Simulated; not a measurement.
The coordinates of a crystal:

```xyz
3
Lattice="3.4883 0.0000 0.0000 -1.7441 3.0209 0.0000 0.0000 0.0000 6.1819" Properties=species:S:1:pos:R:3 pbc="T T T"
Ti    0.0000    2.0140    6.0952
Se    1.7441    1.0070    1.5035
S     0.0000    0.0000    4.7651
```

> Say what kind of structure these coordinates give.

The structure is one of TiSeS. The symmetry is that of P3m1 (No. 156), on a primitive hexagonal lattice. Counting shared atoms by their share gives 1 Ti, 1 Se, 1 S, or 3 atoms. About every Ti there are three Se and three S in a distorted octahedral arrangement (2.57 Å to Se, 2.41 Å to S). The Se atoms are each bonded to three Ti in a trigonal pyramidal arrangement at 2.57 Å. The S atoms are each bonded to three Ti in a trigonal pyramidal arrangement at 2.41 Å. Some metal-metal contacts may not be counted. The contacts within bonding distance build TiSeS layers parallel to (001).

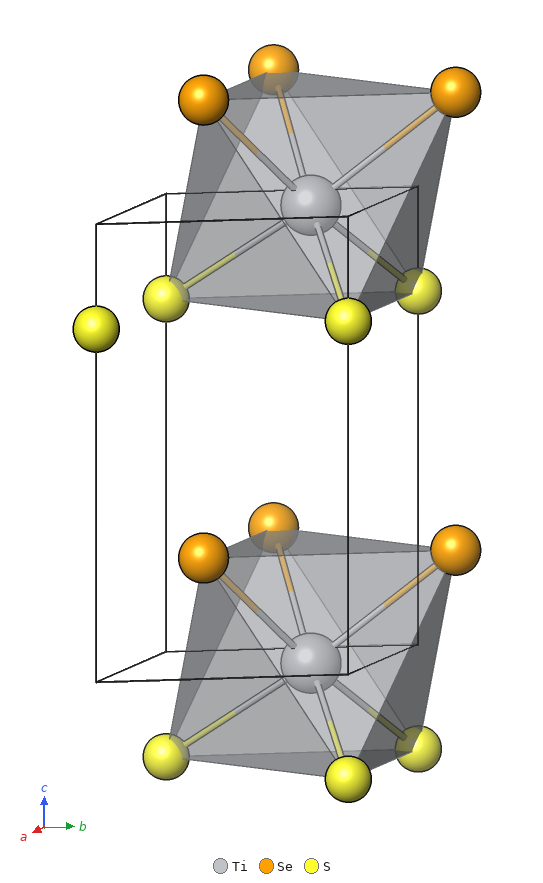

We look at a polyhedral model of the crystal slightly off an axis. The conventional unit cell is outlined; an atom on or near a face, edge or corner is repeated at each equivalent position. Some neighbours outside the box are added.

Origin of the cell: a structure listed in the Materials Project. Earlier steps of the study may have refined or changed the cell and positions. An electronic-structure calculation with the program was run on it.

Timing: a run of the PBE single point behind this (3 atoms in its input) took 14 s of wall time on one thread (processor not recorded). The program was a development build.
